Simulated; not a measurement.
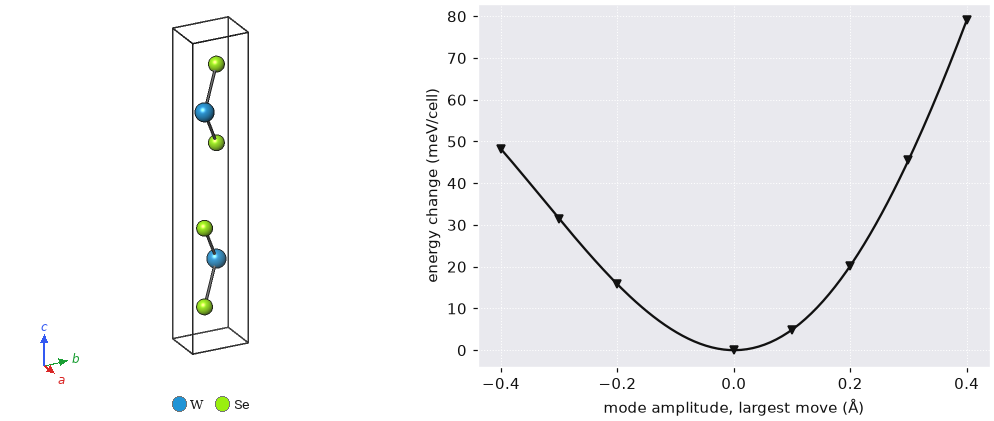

Plotted: energy change against mode amplitude for WSe₂, space group P6_3/mmc (No. 194). The cell is drawn beside the plot.

The given structure:
```xyz
6
Lattice="3.2712 0.0000 0.0000 -1.6356 2.8329 0.0000 0.0000 0.0000 13.2207" Properties=species:S:1:pos:R:3 pbc="T T T"
W     0.0000    1.8886    3.3052
W     1.6356    0.9443    9.9155
Se    0.0000    1.8886    8.2416
Se    1.6356    0.9443    1.6312
Se    0.0000    1.8886   11.5894
Se    1.6356    0.9443    4.9791
```

Displacement pattern for amplitude 1 (x, y, z for each atom, in the order of the cell):
```csv
atom,x,y,z
W1,0.71,0.71,0.00
W2,-0.71,-0.71,0.00
Se3,-0.71,-0.71,0.00
Se4,0.71,0.71,0.00
Se5,-0.71,-0.71,0.00
Se6,0.71,0.71,0.00
```

Computed with an electronic-structure code: a normal mode of the cell frozen into a crystal at growing amplitude, by plane-wave density functional theory with PAW datasets, free energies less that of the undisturbed cell, pressure positive in compression; scalar-relativistic. Level: PBEsol, no spin polarisation.

wave cutoff 420 eV; k mesh 12×12×2; occupations Gaussian; smearing width 0.05 eV; k shift (0, 0, 0) (mesh steps); start relaxed.

From this curve and the settings, what does the calculation give for the force along the mode, pressure and gap on the k mesh at the same points?

The force along the mode goes from 0.1620 eV/Å at mode amplitude −0.4 Å to −0.3653 eV/Å at 0.4 Å, not monotonically, with a high of 0.1673 eV/Å at −0.3 Å, and changes sign near 0.0 Å. The pressure goes from 0.316 GPa at mode amplitude −0.4 Å to 0.480 GPa at 0.4 Å, not monotonically, with a low of 0.025 GPa at 0.0 Å. The gap on the k mesh stays open and runs from 1.027 eV at mode amplitude −0.4 Å to 0.992 eV at 0.4 Å, with its largest value, 1.042 eV, at 0.0 Å.

| mode amplitude, largest move (Å) | force along the mode (eV/Å) | pressure (GPa) | gap on the k mesh (eV) |
| --- | --- | --- | --- |
| −0.4 | 0.1620 | 0.316 | 1.027 |
| −0.3 | 0.1673 | 0.214 | 1.028 |
| −0.2 | 0.1409 | 0.119 | 1.032 |
| 0.0 | 0.0000 | 0.025 | 1.042 |
| 0.1 | −0.1002 | 0.054 | 1.036 |
| 0.2 | −0.2050 | 0.142 | 1.026 |
| 0.3 | −0.2988 | 0.288 | 1.011 |
| 0.4 | −0.3653 | 0.480 | 0.992 |

Cost: 8 of the runs behind this (PBEsol single point; inputs of 6 atoms) took 12 to 42 s of wall time each (median 29 s), on 2 threads of Arm Neoverse V1. Launch command: `dft run input.yaml --threads 2 --pin off --max-ram 5120MiB --backend cpu --events-out ev --progress --plain --runs-dir out`. The hosts were shared, so the times are rough. The program was a development build.
